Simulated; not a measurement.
System: Sb.

```xyz
2
Lattice="3.7427 0.0000 0.0000 0.0000 3.7427 0.0000 0.0000 0.0000 3.7427" Properties=species:S:1:pos:R:3 pbc="T T T"
Sb    0.0000    0.0000    0.0000
Sb    1.8713    1.8713    1.8713
```

Space group Im-3m; a cell that goes back to a database of computed crystals (as listed there, or changed since), not necessarily the ambient phase.

These are results of Kohn-Sham DFT of a periodic cell, PBEsol, built-in PAW, not measurements.

Question: Predict the valence pseudo-density and electron localisation function between the atoms.

Answer: Sb–Sb (3.24 Å): ρ at the midpoint is about 0.2 e/Å³; the ELF is about 0.40 at the midpoint.

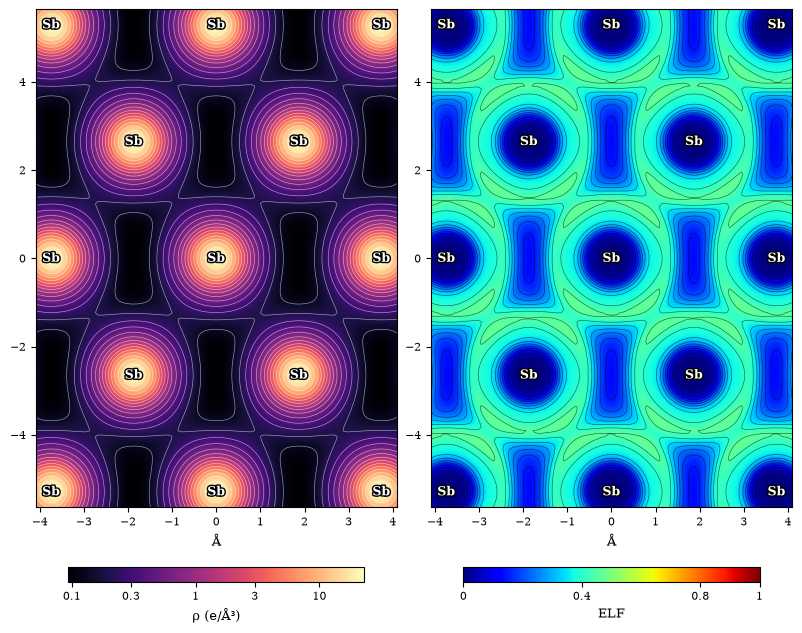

Computed valence pseudo-density and electron localisation function on the (11̄0) plane of the conventional cell, in this order. 

Core electrons are frozen (PAW), and the valence fields are smoothed inside the atomic spheres.

Timing: the PBEsol cell relaxation behind this took 1.3 s (wall time) on 2 threads of AMD EPYC 7R32 (Zen 2), with a peak memory of 0.35 GiB. The host was shared with other jobs. The program was a development build.
